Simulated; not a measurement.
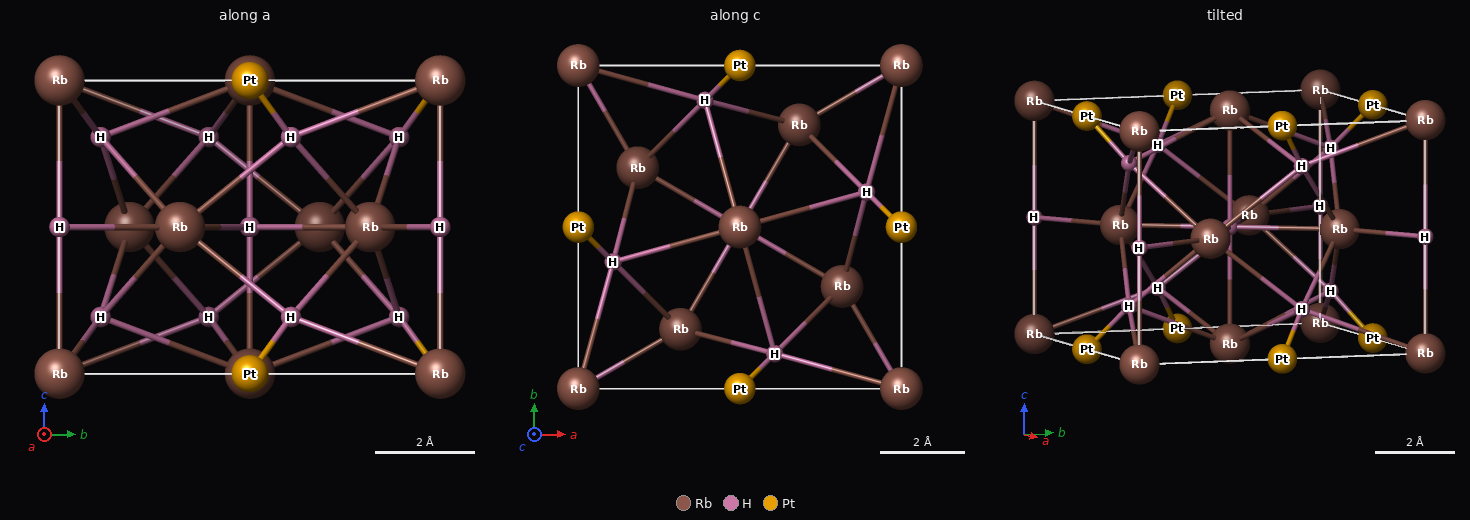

The crystal in a ball-and-stick representation, seen along the a axis, along the c axis and slightly off an axis. The parallelepiped is the conventional unit cell.

Bonds shown: H–Pt up to 2.08 Å, H–Rb up to 3.36 Å (cut-off distances).

**Formula?**

Rb₃H₅Pt. The cell holds 6 Rb, 10 H, 2 Pt, counting shared atoms by their share.

**Which of the Bravais lattices applies?**

Primitive tetragonal.

**Space group?**

P4/mbm (No. 127), with Rb on 2a, Rb on 4h, H on 2b, H on 8k and Pt on 2d.

The cell started as a structure listed in the Materials Project. Earlier steps of the study may have refined or changed the cell and positions. The program was used for an electronic-structure calculation on it.

The run behind this (18 atoms in its input) took 61 s (wall time) on one thread of Intel Xeon Platinum 8375C (Ice Lake). The host was shared, and the program was a development build.
